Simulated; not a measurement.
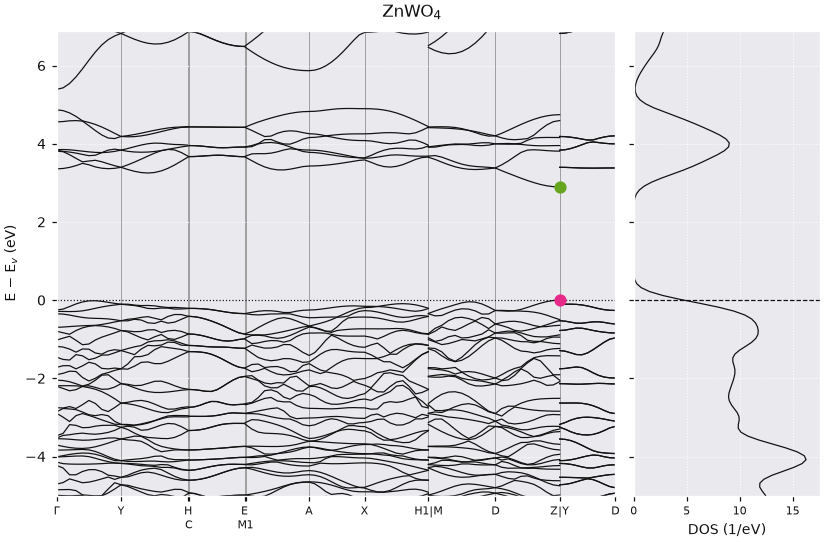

Band structure and density of states of ZnWO$_{4}$, space group P2/c (No. 13), 12 atoms in the cell (a = 4.70 Å, b = 5.73 Å, c = 4.94 Å, α = 90.00°, β = 90.61°, γ = 90.00°). Method: PBEsol, built-in PAW, no spin polarisation, no spin-orbit coupling, 6×5×6 k mesh, 420 eV cutoff. Energies are counted from the top of the valence band. The DOS curve is built from the levels of the k mesh with Gaussians 0.55 eV wide, which also blur the band edges; ripples of that width can come from the mesh.

The material is gapped. The gap along this path is 2.90 eV and direct: both edges lie at Z. The top valence level at Z is a single band, not degenerate (spin aside). The top valence band spans 0.3 eV and the lowest conduction band 0.8 eV. The direct gaps are 3.88 eV at C, 3.75 eV at X and 4.00 eV at M1.

Spin-orbit coupling is left out, which matters for W. The PAW data sets were made with another functional. LDA, GGA and most meta-GGA functionals understate gaps. In reduced coordinates of the cell that was run, Y is (0, 0, 0.5), H is (−0.495, 0, 0.506), C is (−0.5, 0, 0.5), E is (−0.5, 0.5, 0.5), M1 is (−0.505, 0.5, 0.494), A is (−0.5, 0.5, 0), X is (−0.5, 0, 0), H1 is (−0.505, 0, 0.494), M is (−0.495, 0.5, 0.506), D is (0, 0.5, 0.5) and Z is (0, 0.5, 0).

Cost: the PBEsol band structure behind this (12 atoms in its input) took 29 s (wall time) on 4 threads of Intel Xeon Platinum 8488C (Sapphire Rapids), with a peak memory of 1.1 GiB. Launch command: `dft run input.yaml --threads 4 --pin off --max-ram 11264MiB --backend cpu --events-out ev --progress --plain --runs-dir out`. The host was shared, so the time is rough. The program was a development build.
